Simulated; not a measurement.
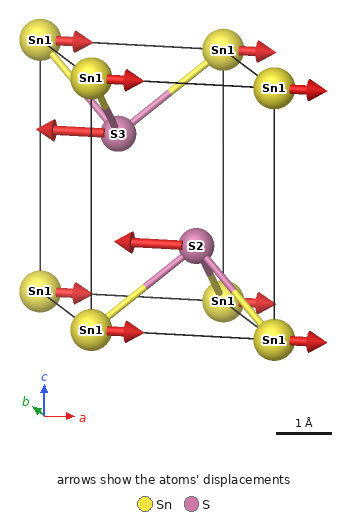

The lowest optical mode of crystalline SnS₂ relaxed at 30 GPa, space group P-3m1 (No. 164), at the zone centre. The red arrows are the displacements of the atoms (eigenvector over the root of the mass), of arbitrary overall length and sign. The picture is a ball-and-stick view of the cell of the calculation, seen slightly off an axis.

Computed with DFT LDA, scalar-relativistic, plane waves, PAW. Settings: plane-wave cutoff 420 eV; k-point mesh 12 × 12 × 10; occupations fermi dirac; smearing width 0.15 eV; target pressure 30 GPa; no spin polarisation.

The frequencies depend somewhat on the k-mesh and the smearing.

Is this crystal at a minimum with respect to the drawn distortion?

Answer. Yes: this softest mode has a real frequency, and so have all others here. That speaks for this wave vector alone: the rest of the zone isn't judged here. This is the E_u mode (doubly degenerate; one member of the set is drawn) at 265 cm⁻¹, the lowest optical level, infrared-active by symmetry. The S sublattice moves against the Sn sublattice, along a; the kinetic energy is shared as S 65 %, Sn 35 %. In this calculation the crystal has no gap, so free carriers would screen its infrared response.

The LDA phonon run behind this needed 59 s of wall time on one thread of Intel Xeon 6975P-C (Granite Rapids), with a peak memory of 1.3 GiB. The command was `dft run input.yaml --threads 1 --pin off --max-ram 3072MiB --backend cpu --events-out ev --progress --plain --runs-dir out`. The host was shared, and the program was a development build.
